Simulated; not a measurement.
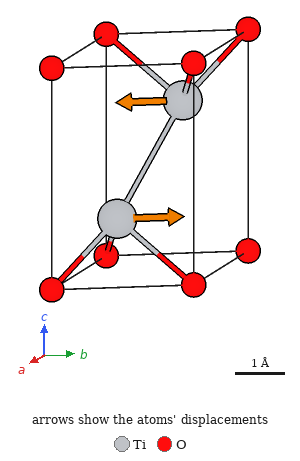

The lowest optical mode of crystalline Ti₂O, space group P-3m1 (No. 164), at the zone centre. Displacements are drawn as orange arrows; their common scale and sign are arbitrary. The picture is a ball-and-stick view of the cell of the calculation, seen slightly off an axis.

All numbers below come from an electronic-structure code, DFT PBEsol, scalar-relativistic, plane waves, PAW. (plane-wave cutoff 420 eV; k-point mesh 18 × 18 × 10; occupations fermi dirac; smearing width 0.15 eV; no spin polarisation)

The frequencies depend somewhat on the k-mesh and the smearing.

Q: Is the structure stable against all modes at this point?

A: Yes: this softest mode has a real frequency, and so have all others here. That speaks for this wave vector alone: the rest of the zone isn't judged here. This is the E_g mode (doubly degenerate; one member of the set is drawn) at 19.8 meV, the lowest optical level, Raman-active by symmetry. The O atoms stay at rest; atoms of one kind move against one another, with no net shift of their sublattice.

Time and hardware: the PBEsol phonon run behind this needed 12 min on 2 threads of Intel Xeon 6975P-C (Granite Rapids), with a peak memory of 3.6 GiB. The host was shared, so the time is rough. The program was a development build.
